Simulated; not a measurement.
System: K₂S (space group Fm-3m).

Method: all-electron LAPW DFT, no spin polarisation; energies at scaled volumes of the given cell, shape and fractions fixed, counted from the fit's minimum, third-order Birch-Murnaghan fit. All runs: no spin polarisation.

k mesh 6×6×6; occupations Fermi–Dirac; smearing width 0.05 eV; potentials all electron LAPW, scalar relativistic.

What does the calculation give for the energy against volume, with one curve for each functional? The cases: r2SCAN; PBEsol.

The fitted equilibrium volumes, smallest first, are PBEsol 32.907, r2SCAN 33.847 Å³/atom. The fitted bulk moduli, smallest first, are PBEsol 20.0, r2SCAN 20.2 GPa.

r2SCAN:
```json
{"volume (Å³/atom)": "31.92", "energy (meV/atom)": "7.66"}
{"volume (Å³/atom)": "32.60", "energy (meV/atom)": "3.09"}
{"volume (Å³/atom)": "33.28", "energy (meV/atom)": "0.62"}
{"volume (Å³/atom)": "33.96", "energy (meV/atom)": "0.03"}
{"volume (Å³/atom)": "34.64", "energy (meV/atom)": "1.11"}
{"volume (Å³/atom)": "35.32", "energy (meV/atom)": "3.74"}
{"volume (Å³/atom)": "36.00", "energy (meV/atom)": "7.70"}
```

PBEsol:
```json
{"volume (Å³/atom)": "31.92", "energy (meV/atom)": "1.95"}
{"volume (Å³/atom)": "32.60", "energy (meV/atom)": "0.18"}
{"volume (Å³/atom)": "33.28", "energy (meV/atom)": "0.26"}
{"volume (Å³/atom)": "33.96", "energy (meV/atom)": "1.98"}
{"volume (Å³/atom)": "34.64", "energy (meV/atom)": "5.19"}
{"volume (Å³/atom)": "35.32", "energy (meV/atom)": "9.70"}
{"volume (Å³/atom)": "36.00", "energy (meV/atom)": "15.39"}
```

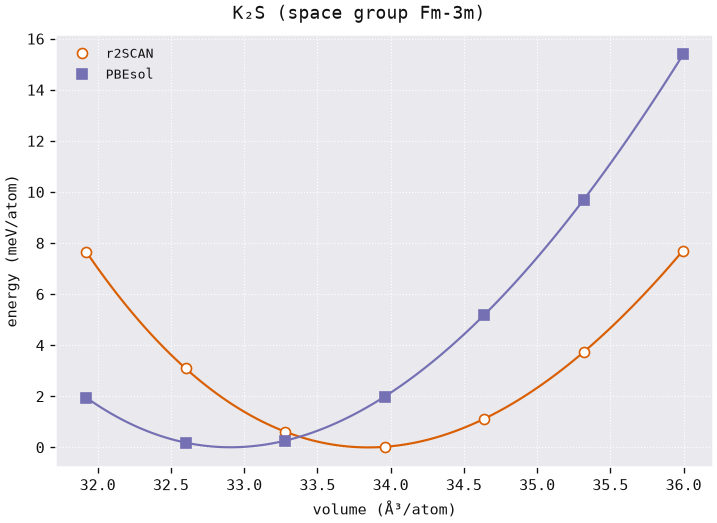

Wall times with 3 atoms in the input: PBEsol equation of state, 14 s; r2SCAN equation of state, 19 s. They ran on 2 threads of Arm Neoverse V1. This isn't a like-for-like benchmark. The hosts were shared, and the program was a development build.
